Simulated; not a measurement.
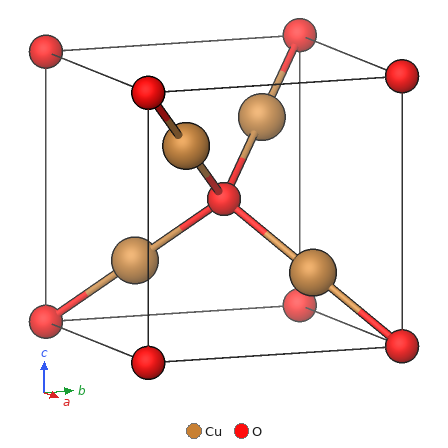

System: Cu₂O, space group Pn-3m (No. 224). The picture shows the cell.

The given structure:
```
CELL_PARAMETERS angstrom
4.22235 0.00000 0.00000
0.00000 4.22235 0.00000
0.00000 0.00000 4.22235
ATOMIC_POSITIONS crystal
Cu 0.25000 0.25000 0.25000
Cu 0.25000 0.75000 0.75000
Cu 0.75000 0.75000 0.25000
Cu 0.75000 0.25000 0.75000
O 0.00000 0.00000 0.00000
O 0.50000 0.50000 0.50000
```

Method: one atom of a crystal moved along a line, all else fixed, by plane-wave density functional theory with PAW datasets, free energies less that of the undisturbed cell, pressure positive in compression; scalar-relativistic. Level: PBEsol, no spin polarisation.

```
       setting                                             value
   wave cutoff                                            420 eV
        k mesh                                             8×8×8
   occupations                                          Gaussian
smearing width                                           0.05 eV
       k shift                            (0, 0, 0) (mesh steps)
         start                                           relaxed
    moved atom                                                 5
     direction  (0.5774, 0.5774, 0.5774) (Cartesian unit vector)
```

What does the calculation give for the energy change, force along the direction (sum over moved atoms) and pressure against displacement? The displacement takes the values −0.10, −0.08, −0.06, −0.04, −0.02, 0.00, 0.04, 0.06, 0.08, 0.10 Å.

The energy rises on both sides of the starting structure, which is therefore the lowest of these points. The energy change is 0.0770 eV/cell at displacement −0.10 Å and 0.1057 eV/cell at 0.10 Å; the lowest computed point is at displacement 0.00 Å (0.0000 eV/cell). The force along the direction (sum over moved atoms) falls from 1.42 eV/Å at displacement −0.10 Å to −2.29 eV/Å at 0.10 Å, and changes sign near 0.00 Å. The pressure goes from 0.391 GPa at displacement −0.10 Å to 0.549 GPa at 0.10 Å, not monotonically, with a low of −0.002 GPa at 0.00 Å.

```csv
displacement (Å),energy change (eV/cell),force along the direction (sum over moved atoms) (eV/Å),pressure (GPa)
-0.10,0.0770,1.42,0.391
-0.08,0.0509,1.19,0.258
-0.06,0.0295,0.94,0.149
-0.04,0.0135,0.66,0.067
-0.02,0.0035,0.34,0.016
0.00,0.0000,0.00,-0.002
0.04,0.0153,-0.79,0.077
0.06,0.0356,-1.25,0.183
0.08,0.0655,-1.74,0.339
0.10,0.1057,-2.29,0.549
```

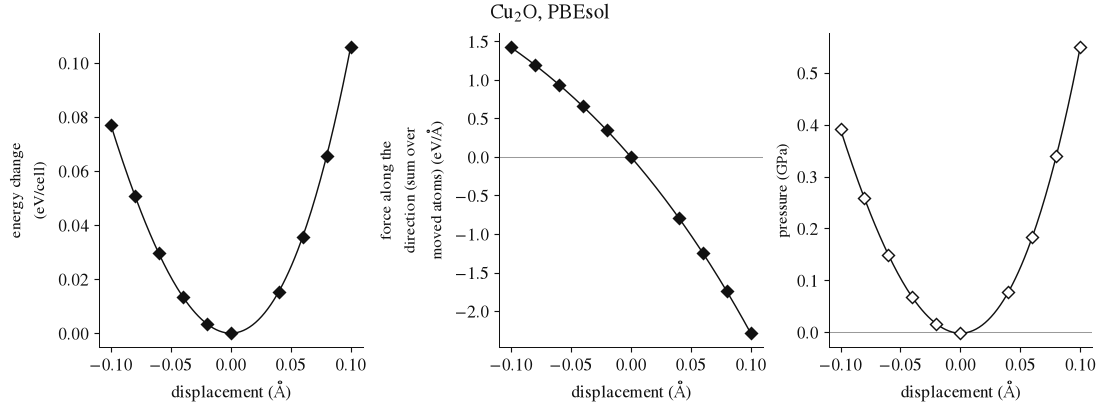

Run times: 10 of the runs behind this (PBEsol single point; inputs of 6 atoms) needed 8.2 to 25 s of wall time each (median 21 s), on one thread of virtual AMD Turin (Zen 5). Launch command: `dft run input.yaml --threads 1 --pin off --max-ram 2560MiB --backend cpu --events-out ev --progress --plain --runs-dir out`. The hosts were shared with other jobs. The program was a development build.
